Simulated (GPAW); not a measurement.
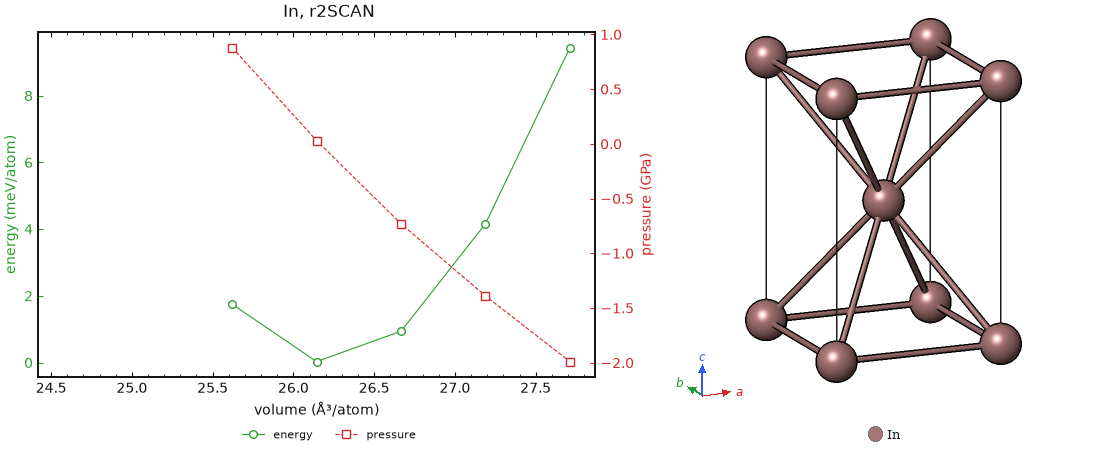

The plot gives the computed energy and pressure against volume for In, space group I4/mmm (No. 139). The conventional cell is drawn beside the plot.

Cell as given: a = 3.377 Å, b = 3.377 Å, c = 3.377 Å, α = 122.45°, β = 122.45°, γ = 85.80°; 1 atom.

Computed with GPAW 26.7.0: PAW DFT in plane waves, on a grid or in atomic orbitals, no spin polarisation; energies at scaled volumes of the given cell, shape and fractions fixed, counted from the fit's minimum, third-order Birch-Murnaghan fit. Level: r2SCAN.

k mesh 9×9×9; occupations Fermi–Dirac; smearing width 0.05 eV; potentials GPAW PAW data sets (gpaw data 1.2.1); wave cutoff 600 eV; program settings basis pw.

The points at volume 24.57 Å³/atom and 25.10 Å³/atom are left out of the plot. What values does the calculation give there?

| volume (Å³/atom) | energy (meV/atom) | pressure (GPa) |
| --- | --- | --- |
| 24.57 | 14.65 | 3.00 |
| 25.10 | 6.46 | 1.86 |

Note: the atomic fractions, and in a volume scan the shape, are frozen while scaling, which makes layered, chain and framework solids too stiff.

A run of the r2SCAN equation of state behind this took 5.4 min of wall time on one thread of Arm Neoverse V2. The host was shared, so the time is rough.
